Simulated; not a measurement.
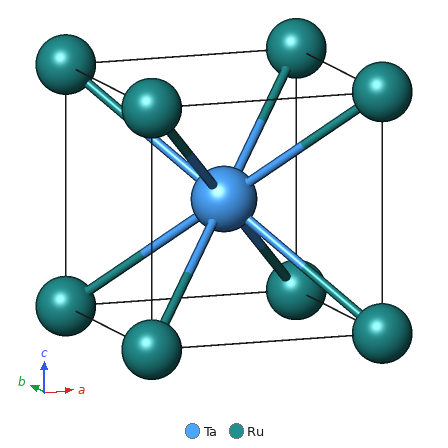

System: TaRu, space group Pm-3m (No. 221). The picture shows the cell.

Structure:
```yaml
crystal:
  lattice:
    - [3.18700, 0.00000, 0.00000]
    - [0.00000, 3.18700, 0.00000]
    - [0.00000, 0.00000, 3.18700]
  atoms:
    - { symbol: Ta, position: [0.50000, 0.50000, 0.50000] }
    - { symbol: Ru, position: [0.00000, 0.00000, 0.00000] }
```

Computed with an electronic-structure code: biaxial strain in the xy plane and strain along z of a crystal, fractional coordinates fixed, by plane-wave density functional theory with PAW datasets, free energies less that of the undisturbed cell. Level: PBEsol, no spin polarisation.

- wave cutoff: 420 eV
- k mesh: 16×16×16
- occupations: Gaussian
- smearing width: 0.15 eV
- k shift: (0, 0, 0) (mesh steps)
- start: as given

Predict the map of the energy change over strain zz and strain xx = yy. The grid: strain zz −0.08, −0.04, 0, 0.04, 0.08 ; strain xx = yy −0.08, −0.04, 0, 0.04, 0.08.

At the origin a neighbouring grid point lies 52 meV/atom lower, so the given structure isn't at the minimum of this landscape. The energy change is least, −52 meV/atom, at strain zz of 0.04 and strain xx = yy of −0.04, and largest, 777 meV/atom, at strain zz of 0.08 and strain xx = yy of 0.08.

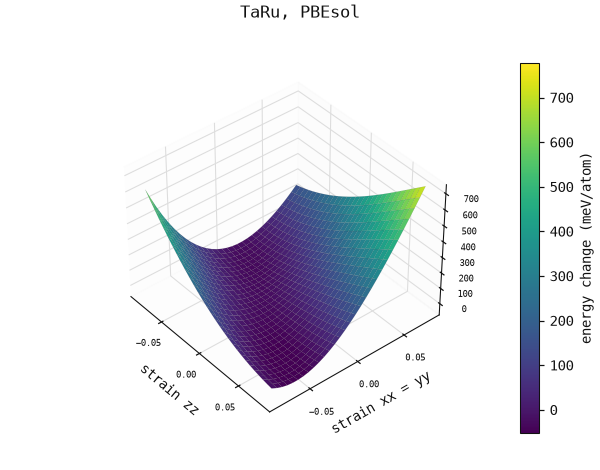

Keep in mind: no spin polarisation, a magnetic state may lie lower; reference crystal is not relaxed.

Time and hardware: 25 of the runs behind this (PBEsol single point; inputs of 2 atoms) took 1.5 to 6.8 s of wall time each (median 4 s), on one thread of AMD EPYC 9R45 (Zen 5) or Arm Neoverse V1. Launch command: `dft run input.yaml --threads 1 --pin off --max-ram 2560MiB --backend cpu --events-out ev --progress --plain --runs-dir out`. The hosts were shared, and the program was a development build.
